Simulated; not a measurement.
# MgS: what the fields show

```
S Mg
1.0
     5.66624    0.00000    0.00000
     0.00000    0.00000   -5.66624
     0.00000    5.66624    0.00000
S Mg
4 4
Cartesian
  4.2497 1.4166 -4.2497
  1.4166 4.2497 -4.2497
  1.4166 1.4166 -1.4166
  4.2497 4.2497 -1.4166
  2.8331 0.0000 -2.8331
  0.0000 2.8331 -2.8331
  0.0000 0.0000 0.0000
  2.8331 2.8331 0.0000
```

Space group F-43m; a cell that goes back to a database of computed crystals (as listed there, or changed since), not necessarily the ambient phase; computed pressure about −3 GPa in this cell.

Theory: Kohn-Sham DFT of a periodic cell, CAM-B3LYP with D3(BJ)-ATM, built-in PAW.

The density is the valence pseudo-density of a PAW calculation; it isn't the true density close to the nuclei.

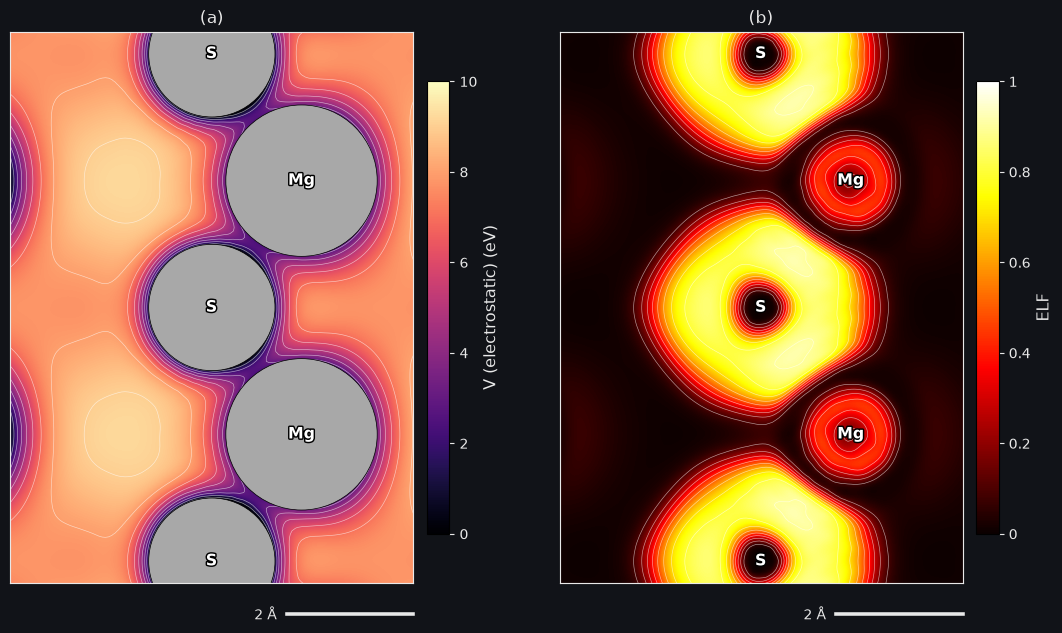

Figure 1. (a) electrostatic potential (local pseudopotential plus Hartree) felt by an electron; (b) electron localisation function on the (110) plane of the conventional cell. Grey discs cover the atomic cores in the potential map.

Read the bonding off the picture.

Answer. Atoms in the plane: S and Mg. Mg–S (2.45 Å): the ELF peaks at about 0.90 in the valence shell of S, 0.9 Å from its nucleus, and falls to about 0.05 next to Mg: an ionic contact with no shared pair. Outside the cores the potential energy rises away from the atoms and is highest about 2.4 Å from the nearest atoms; its zero is arbitrary.

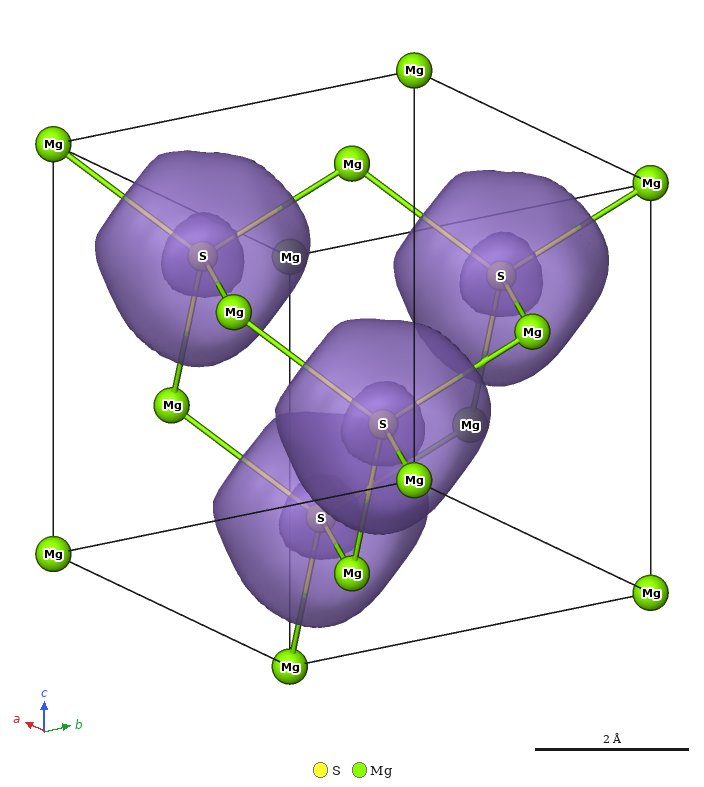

Figure 2. Isosurface of the ELF at 0.7 (purple), seen at an oblique angle. Only the valence region is drawn (cores and ρ < 0.01 e/Å³ removed). Sticks mark near contacts.

Where are the electrons localised?

Answer. The surface consists of four regions wrapped around S (the valence shell of each), counted in one cell of 8 atoms. Any copies at cell faces, edges or corners count once.

Does the calculation make it a metal, or give it a gap?

Answer. It is gapped, with a Kohn–Sham gap of 7.4 eV on the k-point mesh, an upper bound to the gap of this method.

A run of the calculation behind this (2 atoms in its input) needed 17 s of wall time on one thread of AMD EPYC 7R13 (Zen 3). Command: `dft run input.yaml --threads 1 --pin off --max-ram 2560MiB --backend cpu --events-out ev --progress --plain --runs-dir out`. The host was shared with other jobs. The program was a development build.
